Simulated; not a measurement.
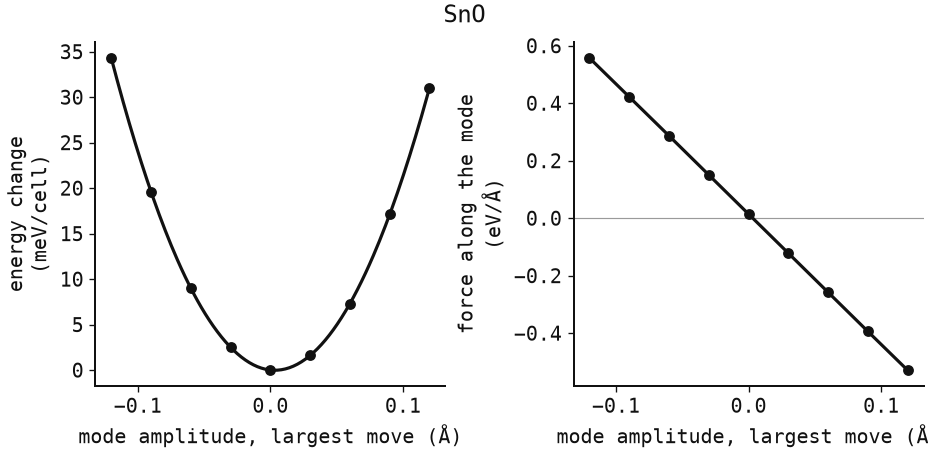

The figure shows the energy change and force along the mode against mode amplitude for SnO, space group Cmce (No. 64).

Structure:
```
CELL_PARAMETERS angstrom
2.69046 -2.69048 0.00000
2.69046 2.69048 0.00000
0.00000 0.00000 9.49482
ATOMIC_POSITIONS crystal
Sn 0.99919 0.00081 0.99986
Sn 0.00081 0.99919 0.49986
Sn 0.50081 0.49919 0.25714
Sn 0.49919 0.50081 0.75714
O 0.00078 0.49922 0.37850
O 0.99922 0.50078 0.87850
O 0.50078 0.99922 0.37850
O 0.49922 0.00078 0.87850
```

Displacement pattern for amplitude 1 (x, y, z for each atom, in the order of the cell):
```csv
atom,x,y,z
Sn1,-0.71,-0.71,0.00
Sn2,0.71,0.71,0.00
Sn3,0.71,0.71,0.00
Sn4,-0.71,-0.71,0.00
O5,0.63,0.63,0.00
O6,-0.63,-0.63,0.00
O7,0.63,0.63,0.00
O8,-0.63,-0.63,0.00
```

How it was computed, with an electronic-structure code: a normal mode of the cell frozen into a crystal at growing amplitude, by plane-wave density functional theory with PAW datasets, free energies less that of the undisturbed cell; scalar-relativistic. Level: PBEsol, no spin polarisation.

| setting | value |
| --- | --- |
| wave cutoff | 420 eV |
| k mesh | 10×10×4 |
| occupations | Gaussian |
| smearing width | 0.15 eV |
| k shift | (0, 0, 0) (mesh steps) |
| start | relaxed |

Question: Is the given structure stable along this path?

Answer: Yes: the energy rises on both sides of the starting structure, which is therefore a minimum along this path.

Question: What does the force along the mode do across the range?

Answer: It falls from 0.56 eV/Å at mode amplitude −0.12 Å to −0.53 eV/Å at 0.12 Å, and changes sign near 0.00 Å.

Cost: 9 of the runs behind this (PBEsol single point; inputs of 8 atoms) took 45 to 72 s of wall time each (median 57 s), on 2 threads of Intel Xeon at 2.5 GHz (Skylake/Cascade Lake). Launch command: `dft run input.yaml --threads 2 --pin off --max-ram 5120MiB --backend cpu --events-out ev --progress --plain --runs-dir out`. The hosts were shared, and the program was a development build.
